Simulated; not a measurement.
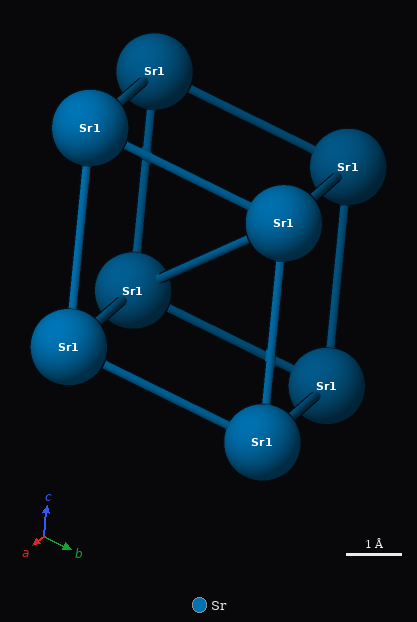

The input geometry (ball-and-stick view of the cell of the calculation, seen slightly off an axis; atoms are numbered from 1 in the order of the input). An atom can appear more than once, as a periodic image.

# Geometry relaxation of Sr

- system: Sr (1 atom in the cell)
- method: DFT PBEsol, scalar-relativistic, plane waves, PAW, no spin polarisation

The structure derives from an entry of the Crystallography Open Database. Figures and captions count atoms from 1; the log counts them from 0 in places.

Input file:
```yaml
crystal:
  lattice:
    - [-2.3368660446, 2.3368660446, 2.3368660446]
    - [2.3368660446, -2.3368660446, 2.3368660446]
    - [2.3368660446, 2.3368660446, -2.3368660446]
  atoms:
    - { symbol: Sr, position: [0.0, 0.0, 0.0] }
basis:
  ecutwfc: 420
kpoints:
  mp_grid: { grid: [12, 12, 12] }
hamiltonian:
  xc: pbesol
scf:
  occupations: { method: gaussian, width: 0.1 }
output:
  forces: true
  stress: true
  eigenvalues: true
  write_density: true
  write_potential: true
  elf: true
  volumetric_format: npy
relax:
  adjacent_minimum: "off"
  f_tol: 0.005
  max_steps: 80
  cell: { stress_tol: 0.05 }
```

Hardware: 1 thread of Arm Neoverse V1, 24 GiB of memory available, shared host.

Launched with:
```bash
dft run input.yaml --threads 1 --pin off --max-ram 2560MiB --backend cpu --events-out ev --progress --plain --runs-dir out
```

The program's output:
```
Engine: dft, aarch64-unknown-linux-gnu
Pseudopotentials: kind: paw
Pseudopotential: Sr, paw, valence charge 10, recommended cutoff 420 eV (normal), Sr.paw
Functional definition: PBEsol
  exchange = pbesol_x
  correlation = pbesol_c
Crystal: 1 atoms, lattice volume = 51.046 Å³
Basis set: ecut = 420 eV, 959 PW (Γ), exchange–correlation on 60×60×60 points (8 copies of the dense FFT grid, shifted against one another)
Bands: 9, of which v1, the nominal top of the filled ones, is band 5 counted from 1 (4 counted from 0)
Symmetry: 48 space group operations
Space group: Im-3m (ITA 229), of the structure as read, at distance tolerance 3.7e-5 Å
k-points: 72 of 1728
Non-local potential: Sr, projectors of the file, l = 0: 3, l = 1: 2, l = 2: 2
PAW form: soft (Blöchl's): semilocal exchange-correlation on the pseudo side does not see the compensation charge
PAW frozen core: Sr, regenerated for the run's functional, and the local potential with it (the file was generated under x = pbe(κ = 0.804, μ = 0.2195149727645171), c = pbe(β = 0.06672455060314922))
PAW one-centre angular grid: Sr, 110 points (default); XC on 64 Gauss nodes
Initial density: superposition of atomic densities (neutral atoms: chi_scale 0, normalization atom), corrected by the library's trained network
Initial wavefunctions: pseudopotential atomic-orbital guess
Functional: x = pbesol(κ = 0.804, μ = 0.12345679012345678), c = pbesol(β = 0.046)
SCF iter   1: F=—  HF=-3492.212752 eV  |F-HF|=—  |Δ(HF+E_count)|=         —  Δρ=1.51e-3  dr2=7.54e-4  ethr=1.77e-3  ⟨swp⟩=6.6  Hψ=5621  notcnv=0
preconditioner: auto → Kerker (q_TF=auto, 2.079 Å⁻¹)  [metal: Δε(μ)=0.045 eV  Ē_g=3.639 eV  σ=0.100 eV  W_gap=0.25  n_scr=12 (ndim 8)  ℏωp=7.4 eV  f_vac=0.000  D(μ)=1.08/eV (n_scr^D=12)]
SCF iter   2: F=—  HF=-3492.213211 eV  |F-HF|=—  |Δ(HF+E_count)|=   4.58e-4  Δρ=7.28e-4  dr2=2.13e-4  ethr=7.54e-6  ⟨swp⟩=2.5  Hψ=1609  notcnv=0
SCF iter   3: F=—  HF=-3492.213233 eV  |F-HF|=—  |Δ(HF+E_count)|=   2.29e-5  Δρ=1.55e-4  dr2=1.09e-5  ethr=2.13e-6  ⟨swp⟩=2.7  Hψ=984  notcnv=0
SCF iter   4: F=—  HF=-3492.213230 eV  |F-HF|=—  |Δ(HF+E_count)|=   3.46e-6  Δρ=3.56e-5  dr2=7.48e-7  ethr=1.09e-7  ⟨swp⟩=2.4  Hψ=836  notcnv=0
iter 5 did not close the SCF: its close was put off for the readings that it lacked (scf_convergence_deferred on its scf_iter line)
SCF iter   5: F=-3492.213230 eV  HF=-3492.213230 eV  |F-HF|=1.09e-8  |Δ(HF+E_count)|=   2.21e-8  Δρ=1.11e-5  dr2=4.61e-8  ethr=7.48e-9  ⟨swp⟩=1.3  Hψ=691  notcnv=0
SCF iter   6: F=-3492.213230 eV  HF=-3492.213230 eV  |F-HF|=4.14e-10  |Δ(HF+E_count)|=   1.49e-8  Δρ=1.33e-6  dr2=7.14e-10  ethr=4.61e-10  ⟨swp⟩=7.9  Hψ=4986  notcnv=0
SCF 1 converged in 6 iterations: F = -3492.213230 eV  dr2 = 7.14e-10
  greatest PAW one-centre occupation: 0.988 electrons in one spin orbital (limit 2), on the Sr atom at site 0 (counted from 0), in its partial waves of l = 0
relax step   1: F+E_penalty+E_count = -3492.21323000 eV  Δ(F+E_penalty+E_count) = +0.000e0 eV  max|allowed force component| = 0.000e0 eV/Å  Δτ_max = 0.0000 Å  P = -0.031 GPa  Ω = 51.046 Å³  (6 SCF iters, dr2 threshold 1.00e-7 eV, accepted)
Initial density: handed on by an earlier stage of this run
Initial wavefunctions: pseudopotential atomic-orbital guess (no wavefunctions were taken with the density)
iter 1 solved again at ethr=9.59e-8 eV; its pass at ethr=3.10e-3 eV (dr2=9.59e-6 eV) is discarded
SCF iter   1: F=—  HF=-3492.213229 eV  |F-HF|=—  |Δ(HF+E_count)|=         —  Δρ=1.25e-6  dr2=7.10e-10  ethr=9.59e-8  ⟨swp⟩=4.6  Hψ=8096  notcnv=0
eigensolver tolerance schedule: the retry pair's looser diagonalisation over-reported the residual by 13507.53 of it (diagonalisation noise at 0.72 of the residual, at the tolerance the schedule requests for it); recorded, not acted on — ethr = c·dr2/N_el stays at c = 1.0e-1
preconditioner: auto → Kerker (q_TF=auto, 2.079 Å⁻¹)  [metal: Δε(μ)=0.044 eV  Ē_g=3.632 eV  σ=0.100 eV  W_gap=0.24  n_scr=12 (ndim 8)  ℏωp=7.4 eV  f_vac=0.000  D(μ)=1.08/eV (n_scr^D=12)]
SCF iter   2: F=—  HF=-3492.213230 eV  |F-HF|=—  |Δ(HF+E_count)|=   6.67e-7  Δρ=9.32e-7  dr2=3.45e-10  ethr=7.10e-12  ⟨swp⟩=3.5  Hψ=1358  notcnv=0
SCF iter   3: F=—  HF=-3492.213230 eV  |F-HF|=—  |Δ(HF+E_count)|=  1.67e-10  Δρ=3.20e-7  dr2=3.47e-11  ethr=3.45e-12  ⟨swp⟩=2.0  Hψ=789  notcnv=0
SCF iter   4: F=—  HF=-3492.213230 eV  |F-HF|=—  |Δ(HF+E_count)|=  1.36e-12  Δρ=1.73e-7  dr2=1.32e-11  ethr=1.00e-12  ⟨swp⟩=7.6  Hψ=3597  notcnv=0
SCF iter   5: F=-3492.213230 eV  HF=-3492.213230 eV  |F-HF|=1.36e-12  |Δ(HF+E_count)|=  4.55e-12  Δρ=2.32e-8  dr2=4.02e-13  ethr=1.00e-12  ⟨swp⟩=5.7  Hψ=2390  notcnv=0
SCF 2 converged in 5 iterations: F = -3492.213230 eV  dr2 = 4.02e-13
relax step   2: F+E_penalty+E_count = -3492.21323000 eV  Δ(F+E_penalty+E_count) = -2.683e-11 eV  max|allowed force component| = 0.000e0 eV/Å  Δτ_max = 0.0000 Å  P = -0.031 GPa  Ω = 51.046 Å³  stress off target by 3.14e-2 GPa  SCF on the basis re-selected at this cell (its energy is not comparable with the rows above)  (5 SCF iters)
```

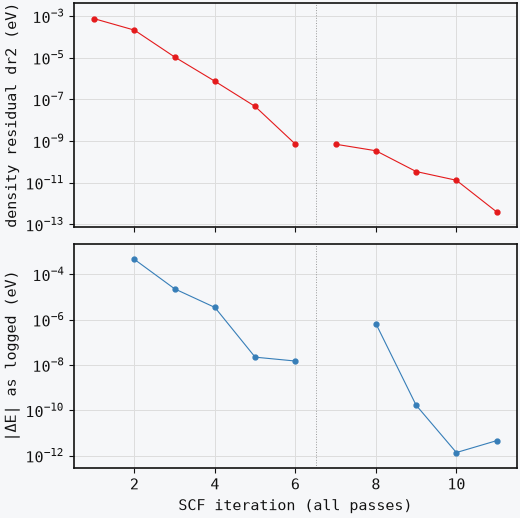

Convergence of the self-consistent field: density residual dr2 and size of the energy change against the SCF iteration. The dotted lines part the SCF passes of the relaxation: geometry steps, rejected trials and re-solves on a re-selected basis. The passes take 6 and 5 iterations.

```
basis re-selected at this cell: Δ(F+E_penalty+E_count) = -2.683e-11 eV, ΔP = +0.000 GPa vs the last step (what re-selecting the basis moved, of the pressure what is left beyond the Pulay correction that the steps carried, after the strain that the cell walked since its last selection, with what the two solves' SCF thresholds leave and, on support functions, any second-order correction that the steps lacked; it is no measure of the basis error at this ecutwfc). This SCF's stress stands 3.14e-2 GPa from its target on what of the cell is left free (relax.cell.stress_tol is 5.00e-2 GPa) and its largest allowed force component is 0.00e0 eV/Å (relax.f_tol is 5.00e-3 eV/Å): within both
SCF converged after 5 iterations
Free energy (F): -3492.213230 eV
Harris-Foulkes:  -3492.213230 eV  (|F-HF|=1.36e-12)
Internal energy: -3492.207814 eV  (E = F + TS)
E sigma→0 (E₀):  -3492.210522 eV
Entropy (-TS):   -0.005416 eV (-5.416 meV/atom)
Fermi energy:    5.506294 eV
--- Per-component energies (eV) ---
  E_band       = -130.285321
  E_kinetic    = 241.950787
  E_local      = -751.432036  (includes V_loc(G=0)·N_el)
  E_nonlocal   = 204.247971
  E_hartree    = 187.766811
  E_xc         = -169.685959
  E_vxc        = -158.893626  (∫ρ·V_xc dr)
  E_paw        = -2644.570613  (= ΣΔE_a)
  E_vpaw       = -41.692051  (= ΣTr[D̂ρ^β])
  E_aug_tail   = -0.000001  (compensation charges beyond the density's cutoff)
  E_ewald      = -560.619121
  E_core_change = 0.134347  (= ΣΔE_core)
  E_smearing   = -0.005416  (= −TS)
  E_closure    = 0.000000  (closes the sum)
  Σ components = -3492.213230   (vs F -3492.213230, Δ=0.00e0)
--- Forces (eV/Å), atoms counted from 1 ---
  atom   1  Sr    -0.00000000    -0.00000000    -0.00000000
  max |Σ_I F_I| component: 1.85e-32 eV/Å
--- Stress (GPa, compression-positive) ---
       -0.031448       0.000000      -0.000000
        0.000000      -0.031448      -0.000000
       -0.000000      -0.000000      -0.031448
  P = ⅓ Tr σ = -0.0314 GPa (-0.314 kbar)
--- Band table (eV; the first three rows and the last of 72) ---
  k-point 0: bands = ["-30.8595", "-12.7423", "-12.7423", "-12.7423", "1.7452", "7.9653", "7.9653", "7.9653", "9.3982"]
  k-point 1: bands = ["-30.8580", "-12.7605", "-12.7481", "-12.7423", "1.8728", "7.8496", "7.8843", "8.0897", "9.2238"]
  k-point 2: bands = ["-30.8540", "-12.8098", "-12.7640", "-12.7424", "2.2416", "7.5402", "7.5685", "8.4577", "9.0582"]
  k-point 71: bands = ["-30.8209", "-12.9275", "-12.9275", "-12.9275", "5.2808", "5.2808", "9.3894", "9.3894", "9.3894"]
--- Relaxed structure (1 steps of the walk, 1 accepted, 1 SCFs on fresh bases) ---
  F+E_penalty+E_count = -3492.21323000 eV   max|allowed force component| = 0.000e0 eV/Å   (the final SCF, on the basis selected at the relaxed cell)
  cell:  # Å, volume = 51.0460 Å³
    - [-2.3368660446, 2.3368660446, 2.3368660446]
    - [2.3368660446, -2.3368660446, 2.3368660446]
    - [2.3368660446, 2.3368660446, -2.3368660446]
  atoms:
    - { symbol: Sr, position: [0.0, 0.0, 0.0] }
```

Trajectory as extended XYZ (Å, eV, eV/Å), 2 frames, from step=1 to step=2:
```
1
Lattice="-2.3369 2.3369 2.3369 2.3369 -2.3369 2.3369 2.3369 2.3369 -2.3369" Properties=species:S:1:pos:R:3:forces:R:3 step=1 energy=-3492.21323 pressure_GPa=-0.03
Sr    0.0000    0.0000    0.0000    0.0000   0.0000   0.0000
1
Lattice="-2.3369 2.3369 2.3369 2.3369 -2.3369 2.3369 2.3369 2.3369 -2.3369" Properties=species:S:1:pos:R:3:forces:R:3 step=2 energy=-3492.21323 pressure_GPa=-0.03
Sr    0.0000    0.0000    0.0000    0.0000   0.0000   0.0000
```

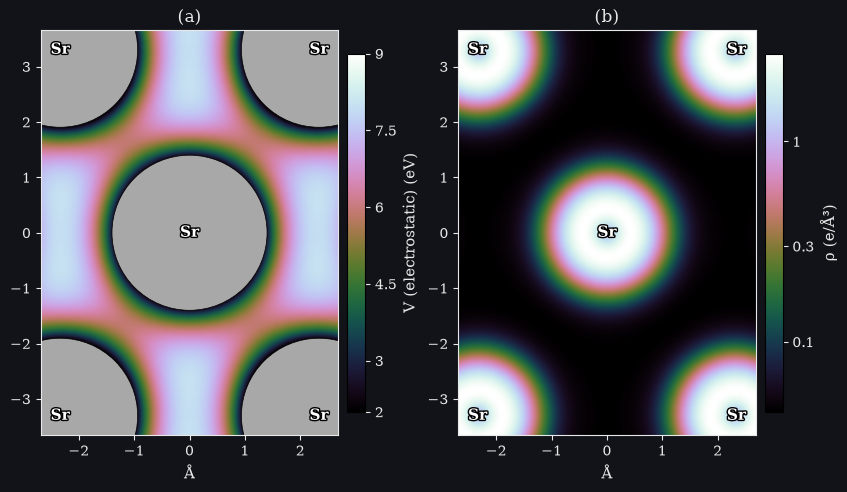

(a) electrostatic potential (local pseudopotential plus Hartree) felt by an electron; (b) valence charge density (pseudo) on the (011) plane of the conventional cell. Grey discs, where drawn, cover atomic cores. Atoms in the plane: Sr. Sr–Sr (4.05 Å): ρ at the midpoint is about 0.05 e/Å³. Away from the nuclei the density in this plane falls to 0.04 e/Å³ at its lowest. Outside the cores the potential energy rises away from the atoms and is highest about 2.4 Å from the nearest atoms; outside the discs it spans about 6 eV, and its zero is arbitrary. The plotted fields are those of the smooth pseudo-waves, so they aren't physical inside the PAW spheres.

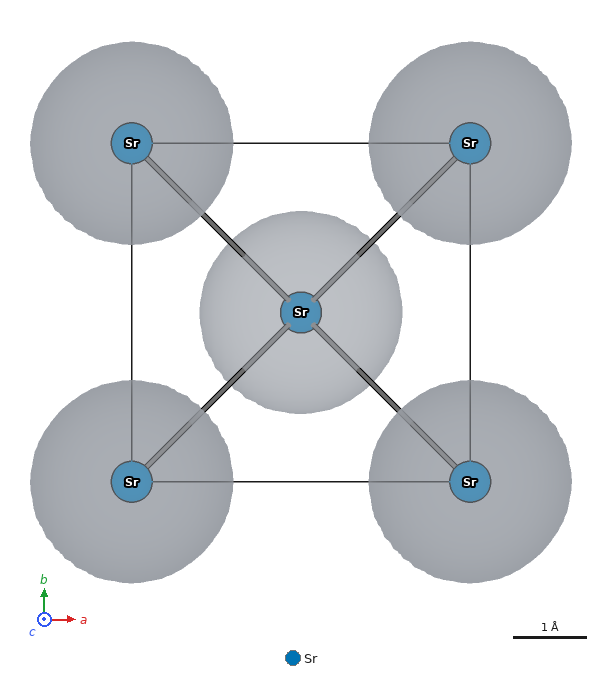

Isosurface of the valence charge density (pseudo) at 0.1 e/Å³ (grey), seen along the c axis. Sticks mark near contacts. The outline is the cell set on symmetry axes. At this value the density breaks into separate islands; it holds about 80 % of the electrons treated as valence (semicore included). It is pinched off along the Sr–Sr (4.05 Å) contacts. On the grid the lowest density along these lines, outside the cores, is 0.05 e/Å³ (Sr–Sr, 4.05 Å).

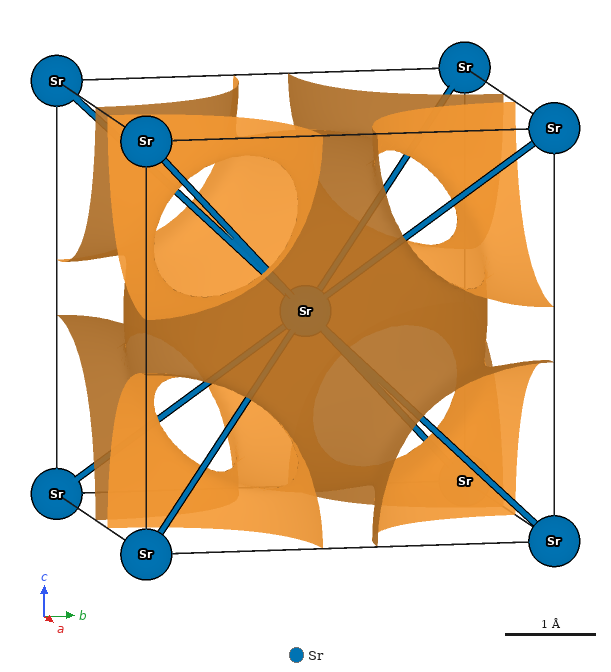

Isosurface of the electron localisation function at 0.4 (orange), seen slightly off an axis. Only the valence region is drawn (cores and ρ < 0.01 e/Å³ removed). Sticks mark near contacts. The outline is the cell set on symmetry axes. Profiles from the grid: Sr–Sr (4.05 Å): the ELF is about 0.20 at the midpoint; no localised pair between them.

Results in brief:

- outcome: converged
- space group (tolerance 0.01 Å): Im-3m (229)
- electrons treated: 10
- free energy: −3492.2132 eV
- Fermi energy: 5.506 eV
- gap on the k-point mesh: none (metallic)
- pressure: −0.03 GPa
- final volume: 51.05 Å³
- largest force (length of the vector) at the end: under 0.001 eV/Å
- final cell: a = 4.048 Å, b = 4.048 Å, c = 4.048 Å, α = 109.47°, β = 109.47°, γ = 109.47°
- wall time: 5.4 s
- peak memory: 0.31 GiB
